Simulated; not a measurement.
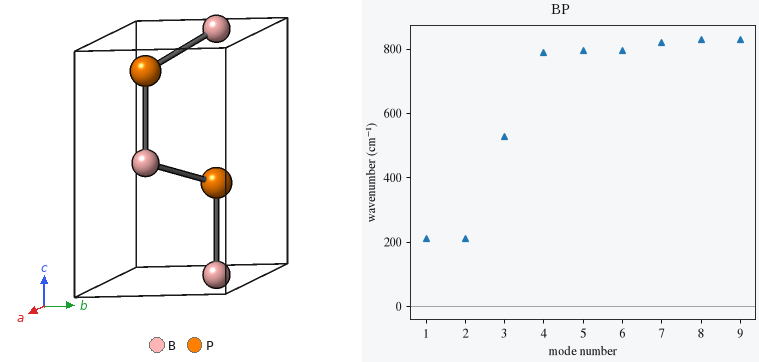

The figure shows the zone-centre optical phonon frequencies (the three acoustic modes are left out) for BP, space group P6_3mc (No. 186). The conventional cell is drawn beside the plot.

The given structure:
```cif
data_structure
_symmetry_space_group_name_H-M 'P 1'
_symmetry_Int_Tables_number 1
_cell_length_a 3.1407
_cell_length_b 3.1407
_cell_length_c 5.2132
_cell_angle_alpha 90.000
_cell_angle_beta 90.000
_cell_angle_gamma 120.000
_cell_volume 44.53
loop_
_atom_site_label
_atom_site_type_symbol
_atom_site_fract_x
_atom_site_fract_y
_atom_site_fract_z
_atom_site_occupancy
B1 B 0.66667 0.33333 0.50053 1
B2 B 0.33333 0.66667 0.00053 1
P1 P 0.66667 0.33333 0.87447 1
P2 P 0.33333 0.66667 0.37447 1
```

How it was computed, with an electronic-structure code: harmonic phonon frequencies at the zone centre with atoms at rest in the given cell, without the long-range term of polar modes, the three translations left out, imaginary frequencies are negative; plane waves with PAW datasets, Γ-centred k mesh. Level: LDA, no spin polarisation.

- wave cutoff: 420 eV
- k mesh: 12×12×6
- occupations: fixed
- pressure: 3 GPa
- phonon method: linear response

Question: Is the structure dynamically stable by these modes?

Answer: No frequency is imaginary, so the structure is stable to these displacements (zone-boundary modes weren't tested here).

Question: Where does the highest mode lie?

Answer: The highest mode lies at 831.0 cm⁻¹ (without the field of polar modes).

Question: List the optical modes with their degeneracies.

Answer: 212.2 (×2), 527.8, 789.4, 794.7 (×2), 820.8, 831.0 (×2) cm⁻¹.

Caveats: a crossing between the sampled k points may be missed; response not fully shown to be converged on the k mesh.

The LDA phonon run behind this took 98 s on one thread of Intel Xeon Platinum 8488C (Sapphire Rapids), with a peak memory of 0.87 GiB. The command was `dft run input.yaml --threads 1 --pin off --max-ram 3072MiB --backend cpu --events-out ev --progress --plain --runs-dir out`. The host was shared, so the time is rough. The program was a development build.
